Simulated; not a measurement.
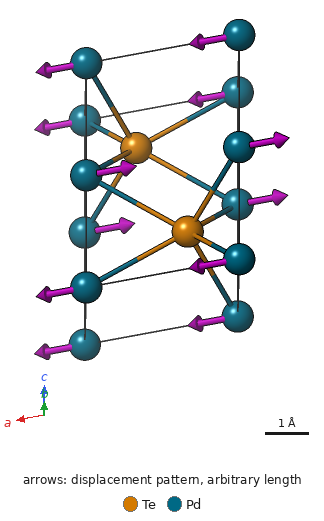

The lowest optical mode of solid TePd, space group P6₃/mmc (No. 194), at the zone centre. The purple arrows give the relative displacements of the atoms. The picture is a ball-and-stick view of the cell of the calculation, seen from a free direction.

Method: DFT PBEsol, scalar-relativistic, plane waves, PAW. (plane-wave cutoff 420 eV; k-point mesh 12 × 12 × 8; occupations fermi dirac; smearing width 0.15 eV; no spin polarisation)

The frequencies depend somewhat on the k-mesh and the smearing.

**Is this crystal at a minimum with respect to the drawn distortion?**

Yes: this softest mode has a real frequency, and so have all others here. That speaks for this wave vector alone: the rest of the zone isn't judged here. This is the E₂u mode (doubly degenerate; one member of the set is drawn) at 78 cm⁻¹, the lowest optical level, silent by symmetry (neither infrared- nor Raman-active). The Te atoms stay at rest; atoms of one kind move against one another, with no net shift of their sublattice.

The PBEsol phonon run behind this needed 8 min of wall time on one thread of Arm Neoverse V2, with a peak memory of 2.8 GiB. Launch command: `dft run input.yaml --threads 1 --pin off --max-ram 4096MiB --backend cpu --events-out ev --progress --plain --runs-dir out`. The host was shared, so the time is rough. The program was a development build.
